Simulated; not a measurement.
Single-point calculation, with input and output: MoSe2 (part 1 of 2)

System: MoSe2 (24 atoms in the cell).
Method: DFT PBE+D3(BJ), scalar-relativistic, plane waves, PAW, no spin polarisation.

The structure derives from a Materials Project entry. It belongs to a series of runs on one base structure; here: the perfect crystal in a cell of 24 atoms. Figures and captions count atoms from 1; the log counts them from 0 in places.

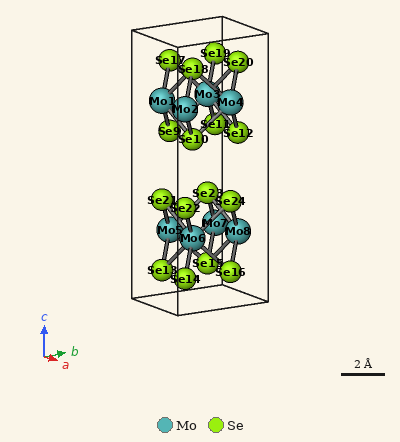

**Figure 1.** The structure as given in the input (ball-and-stick view of the cell of the calculation, seen slightly off an axis; atoms are numbered from 1 in the order of the input). An atom can appear more than once, as a periodic image. Near neighbours in the periodic cell (some may lie outside the picture): Mo has 6 Se at 2.53 Å; Se has 3 Mo at 2.53 Å.

### Input file
```yaml
crystal:
  lattice:
    - [3.2766234946, -5.6752783697, 0.0]
    - [-6.553246989, -1.0e-10, 0.0]
    - [0.0, 0.0, -12.7397442407]
  atoms:
    - { symbol: Mo, position: [0.3333333333, 0.1666666667, 0.7499692775] }
    - { symbol: Mo, position: [0.8333333333, 0.1666666667, 0.7499692775] }
    - { symbol: Mo, position: [0.3333333333, 0.6666666667, 0.7499692775] }
    - { symbol: Mo, position: [0.8333333333, 0.6666666667, 0.7499692775] }
    - { symbol: Mo, position: [0.1666666667, 0.3333333333, 0.2500307225] }
    - { symbol: Mo, position: [0.6666666667, 0.3333333333, 0.2500307225] }
    - { symbol: Mo, position: [0.1666666667, 0.8333333333, 0.2500307225] }
    - { symbol: Mo, position: [0.6666666667, 0.8333333333, 0.2500307225] }
    - { symbol: Se, position: [0.1666666667, 0.3333333333, 0.6185664289] }
    - { symbol: Se, position: [0.6666666667, 0.3333333333, 0.6185664289] }
    - { symbol: Se, position: [0.1666666667, 0.8333333333, 0.6185664289] }
    - { symbol: Se, position: [0.6666666667, 0.8333333333, 0.6185664289] }
    - { symbol: Se, position: [0.3333333333, 0.1666666667, 0.1186299835] }
    - { symbol: Se, position: [0.8333333333, 0.1666666667, 0.1186299835] }
    - { symbol: Se, position: [0.3333333333, 0.6666666667, 0.1186299835] }
    - { symbol: Se, position: [0.8333333333, 0.6666666667, 0.1186299835] }
    - { symbol: Se, position: [0.1666666667, 0.3333333333, 0.8813700165] }
    - { symbol: Se, position: [0.6666666667, 0.3333333333, 0.8813700165] }
    - { symbol: Se, position: [0.1666666667, 0.8333333333, 0.8813700165] }
    - { symbol: Se, position: [0.6666666667, 0.8333333333, 0.8813700165] }
    - { symbol: Se, position: [0.3333333333, 0.1666666667, 0.3814335711] }
    - { symbol: Se, position: [0.8333333333, 0.1666666667, 0.3814335711] }
    - { symbol: Se, position: [0.3333333333, 0.6666666667, 0.3814335711] }
    - { symbol: Se, position: [0.8333333333, 0.6666666667, 0.3814335711] }
basis:
  ecutwfc: 420
  xc_grid: 2
kpoints:
  mp_grid: { grid: [3, 3, 2], shift: [0.0, 0.0, 0.5] }
hamiltonian:
  xc: pbe
  dispersion: d3bj
scf:
  occupations: { method: gaussian, width: 0.01 }
output:
  forces: true
  stress: true
  eigenvalues: true
```

Run as:
```bash
dft run input.yaml --threads 4 --pin off --max-ram 10240MiB --backend cpu --events-out ev --progress --plain --runs-dir out
```

### Output
```
Engine: dft, x86_64-unknown-linux-gnu
Pseudopotentials: kind: paw
Pseudopotential: Mo, paw, valence charge 14, recommended cutoff 420 eV (normal), Mo.paw
Pseudopotential: Se, paw, valence charge 16, recommended cutoff 420 eV (normal), Se.paw
Functional definition: PBE
  parameter kappa = 0.804
  parameter beta = 0.06672455060314922
  exchange = pbe_x(kappa = kappa, mu = beta*pi^2/3)
  correlation = pbe_c(beta = beta)
Crystal: 24 atoms, lattice volume = 473.810 Å³
Basis set: ecut = 420 eV, 9199 PW (Γ), exchange–correlation on 90×90×180 points (8 copies of the dense FFT grid, shifted against one another)
Bands: 221, of which v1, the nominal top of the filled ones, is band 184 counted from 1 (183 counted from 0)
Symmetry: 48 space group operations
Space group: P-3m1 (ITA 164), of the structure as read, at distance tolerance 7.8e-5 Å
k-points: 4 of 18
Non-local potential: Mo, projectors of the file, l = 0: 3, l = 1: 2, l = 2: 2, l = 3: 1
Non-local potential: Se, projectors of the file, l = 0: 2, l = 1: 2, l = 2: 3, l = 3: 1
PAW form: soft (Blöchl's): semilocal exchange-correlation on the pseudo side does not see the compensation charge
PAW one-centre angular grid: Mo, 590 points (default); XC on 64 Gauss nodes
PAW one-centre angular grid: Se, 590 points (default); XC on 64 Gauss nodes
Initial density: superposition of atomic densities (neutral atoms: chi_scale 0, normalization atom), corrected by the library's trained network
Initial wavefunctions: pseudopotential atomic-orbital guess
Functional: x = pbe(κ = 0.804, μ = 0.2195149727645171), c = pbe(β = 0.06672455060314922)
SCF iter   1: F=—  HF=-127180.653162 eV  |F-HF|=—  |Δ(HF+E_count)|=         —  Δρ=5.10e-3  dr2=6.53e-2  ethr=1.77e-3  ⟨swp⟩=6.0  Hψ=3084  notcnv=0
preconditioner: auto → Resta (q_TF=auto, 2.616 Å⁻¹)  ε∞=7.0  [insulator: Δε(μ)=0.931 eV  Ē_g=8.344 eV  σ=0.010 eV  W_gap=1.00  n_scr=136 (ndim 8)  ℏωp=20.5 eV  f_vac=0.032  D(μ)=0.00/eV (n_scr^D=0)  ε∞_Penn≈7.0]
SCF iter   2: F=—  HF=-127180.685974 eV  |F-HF|=—  |Δ(HF+E_count)|=   3.28e-2  Δρ=2.90e-3  dr2=1.36e-2  ethr=1.78e-5  ⟨swp⟩=2.0  Hψ=1341  notcnv=0  defer=115
SCF iter   3: F=—  HF=-127180.696810 eV  |F-HF|=—  |Δ(HF+E_count)|=   1.08e-2  Δρ=1.55e-3  dr2=4.34e-3  ethr=3.69e-6  ⟨swp⟩=2.0  Hψ=1016  notcnv=0  defer=83
automatic band count: iteration 3 solves 213 bands in place of 221: the levels show a gap, and the empty bands left out lie too high to hold charge; the band table lists the bands solved (type scf.n_extra_bands for more)
SCF iter   4: F=—  HF=-127180.701549 eV  |F-HF|=—  |Δ(HF+E_count)|=   4.74e-3  Δρ=1.06e-4  dr2=3.28e-5  ethr=1.18e-6  ⟨swp⟩=2.0  Hψ=1165  notcnv=0  defer=83
SCF iter   5: F=—  HF=-127180.701265 eV  |F-HF|=—  |Δ(HF+E_count)|=   2.84e-4  Δρ=5.00e-5  dr2=9.19e-6  ethr=8.90e-9  ⟨swp⟩=2.0  Hψ=1481  notcnv=0  defer=83
SCF iter   6: F=—  HF=-127180.701272 eV  |F-HF|=—  |Δ(HF+E_count)|=   7.18e-6  Δρ=1.34e-5  dr2=1.10e-6  ethr=2.50e-9  ⟨swp⟩=2.0  Hψ=1371  notcnv=0  defer=83
SCF iter   7: F=-127180.701273 eV  HF=-127180.701273 eV  |F-HF|=6.42e-8  |Δ(HF+E_count)|=   5.33e-7  Δρ=3.43e-6  dr2=9.21e-8  ethr=2.72e-11  ⟨swp⟩=7.0  Hψ=3534  notcnv=0
SCF 1 converged in 7 iterations: F = -127180.701273 eV  dr2 = 9.21e-8
  greatest PAW one-centre occupation: 1.000 electrons in one spin orbital (limit 2), on the Se atom at site 23 (counted from 0), in its partial waves of l = 2
```

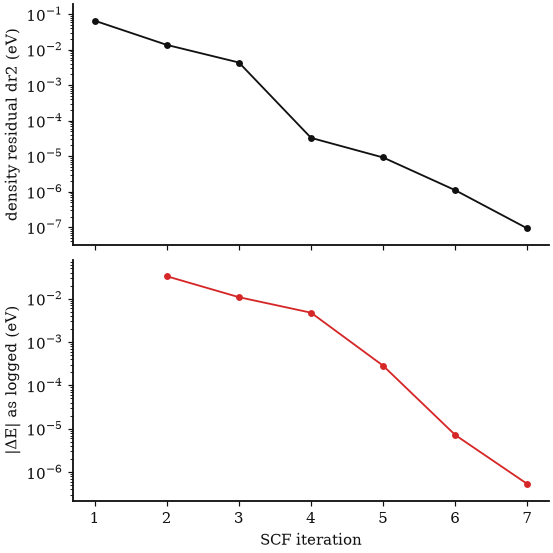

**Figure 2.** Convergence of the self-consistent field: density residual dr2 and size of the energy change against the SCF iteration. The residual falls at every step.

```
SCF converged after 7 iterations
Free energy (F): -127180.701273 eV
Harris-Foulkes:  -127180.701273 eV  (|F-HF|=6.42e-8)
Internal energy: -127180.701273 eV  (E = F + TS)
E sigma→0 (E₀):  -127180.701273 eV
Fermi energy:    13.265458 eV
--- Per-component energies (eV) ---
  E_band       = -6373.166958
  E_kinetic    = 5443.374449
  E_local      = -45863.052481  (includes V_loc(G=0)·N_el)
  E_nonlocal   = -8382.885441
  E_hartree    = 21750.042794
  E_xc         = -3146.592387
  E_vxc        = -3418.677341  (∫ρ·V_xc dr)
  E_paw        = -56193.265628  (= ΣΔE_a)
  E_vpaw       = 2348.021672  (= ΣTr[D̂ρ^β])
  E_aug_tail   = -0.009113  (compensation charges beyond the density's cutoff)
  E_ewald      = -40776.814646
  E_disp       = -11.498819  (pairwise vdW)
  E_smearing   = -0.000000  (= −TS)
  E_closure    = 0.000000  (closes the sum)
  Σ components = -127180.701273   (vs F -127180.701273, Δ=0.00e0)
--- Forces (eV/Å), atoms counted from 1 ---
  atom   1  Mo     0.00000000    -0.00000000     0.00016689
  atom   2  Mo     0.00000000    -0.00000000     0.00016689
  atom   3  Mo     0.00000000    -0.00000000     0.00016689
  atom   4  Mo     0.00000000    -0.00000000     0.00016689
  atom   5  Mo    -0.00000000     0.00000000    -0.00016689
  atom   6  Mo    -0.00000000     0.00000000    -0.00016689
  atom   7  Mo    -0.00000000     0.00000000    -0.00016689
  atom   8  Mo    -0.00000000     0.00000000    -0.00016689
  atom   9  Se    -0.00000000    -0.00000000     0.00751277
  atom  10  Se     0.00000000    -0.00000000     0.00751277
  atom  11  Se    -0.00000000    -0.00000000     0.00751277
  atom  12  Se     0.00000000    -0.00000000     0.00751277
  atom  13  Se    -0.00000000     0.00000000     0.00864755
  atom  14  Se     0.00000000     0.00000000     0.00864755
  atom  15  Se    -0.00000000     0.00000000     0.00864755
  atom  16  Se    -0.00000000     0.00000000     0.00864755
  atom  17  Se     0.00000000    -0.00000000    -0.00864755
  atom  18  Se     0.00000000    -0.00000000    -0.00864755
  atom  19  Se     0.00000000    -0.00000000    -0.00864755
  atom  20  Se     0.00000000    -0.00000000    -0.00864755
  atom  21  Se    -0.00000000     0.00000000    -0.00751277
  atom  22  Se     0.00000000     0.00000000    -0.00751277
  atom  23  Se     0.00000000     0.00000000    -0.00751277
  atom  24  Se     0.00000000     0.00000000    -0.00751277
  max |Σ_I F_I| component: 3.47e-17 eV/Å
--- Stress (GPa, compression-positive) ---
        0.030652      -0.000000       0.000000
       -0.000000       0.030652       0.000000
        0.000000       0.000000      -0.035311
  P = ⅓ Tr σ = 0.0087 GPa (0.087 kbar)
--- Band table (eV) ---
  k-point 0: bands = ["-48.3527", "-48.3527", "-48.3275", "-48.3275", "-48.3275", "-48.3275", "-48.3275", "-48.3275", "-34.9690", "-34.9690", "-34.9690", "-34.9689", "-34.9689", "-34.9689", "-34.9688", "-34.9688", "-34.9687", "-34.9687", "-34.9684", "-34.9684", "-34.9684", "-34.9684", "-34.9680", "-34.9680", "-34.9680", "-34.9679", "-34.9679", "-34.9679", "-34.9641", "-34.9641", "-34.9641", "-34.9641", "-34.9641", "-34.9641", "-34.9639", "-34.9639", "-34.9639", "-34.9638", "-34.9638", "-34.9638",
      "-34.9351", "-34.9351", "-34.9351", "-34.9349", "-34.9349", "-34.9349", "-34.9345", "-34.9345", "-34.9345", "-34.9341", "-34.9341", "-34.9341", "-34.9341", "-34.9341", "-34.9341", "-34.9339", "-34.9339", "-34.9339", "-34.9338", "-34.9338", "-34.9335", "-34.9335", "-34.9333", "-34.9333", "-34.9333", "-34.9329", "-34.9329", "-34.9329", "-34.9328", "-34.9328", "-34.9325", "-34.9325", "-34.9201", "-34.9199", "-34.9181", "-34.9178", "-34.9178", "-34.9178", "-34.9178", "-34.9177",
      "-34.9177", "-34.9177", "-34.9156", "-34.9156", "-34.9156", "-34.9155", "-34.9155", "-34.9155", "-22.5928", "-22.5928", "-22.5928", "-22.5927", "-22.5927", "-22.5927", "-22.5229", "-22.5229", "-22.4612", "-22.4612", "-22.4612", "-22.4612", "-22.4612", "-22.4612", "-22.3805", "-22.3805", "-22.3805", "-22.3805", "-22.3805", "-22.3805", "-22.3170", "-22.3170", "-22.3170", "-22.3170", "-2.0604", "-1.8150", "-1.0773", "-0.7088", "-0.1176", "-0.1176", "-0.1176", "-0.0352",
      "-0.0352", "-0.0352", "0.0776", "0.0776", "0.0776", "0.1537", "0.1537", "0.1537", "6.3799", "6.4892", "6.4892", "6.4892", "6.7546", "6.7546", "6.7546", "7.2513", "7.3708", "7.3708", "7.3708", "7.4904", "7.4904", "7.4904", "8.3025", "8.3025", "8.3025", "8.8400", "8.8400", "8.8400", "9.6231", "9.6231", "9.6231", "9.6687", "9.7093", "9.7093", "9.7093", "10.2991", "10.2991", "10.2991", "10.3270", "10.3270",
      "10.3416", "10.3416", "10.5231", "10.5231", "10.5231", "11.1826", "11.3118", "11.3118", "11.3549", "11.3549", "11.6300", "11.6300", "11.6300", "11.6996", "11.6996", "11.6996", "11.7073", "11.7073", "11.7073", "11.9240", "11.9240", "11.9240", "12.4221", "12.8015", "14.4083", "14.4083", "14.4083", "14.4469", "14.4469", "14.4469", "14.6993", "14.6993", "14.6993", "14.9714", "14.9714", "14.9714", "15.3134", "15.3134", "15.3592", "15.3592",
      "15.5147", "15.5147", "15.6256", "15.6256", "15.6256", "15.6767", "15.6767", "16.2738", "16.2738", "16.2738", "16.5132", "16.5132", "16.5132"]
```

A run of the PBE+D3(BJ) single point behind this (24 atoms in its input) needed 4.8 s of wall time on 4 threads of AMD EPYC 7B13 (Zen 3), with a peak memory of 2 GiB. The host was shared, so the time is rough. The program was a development build.
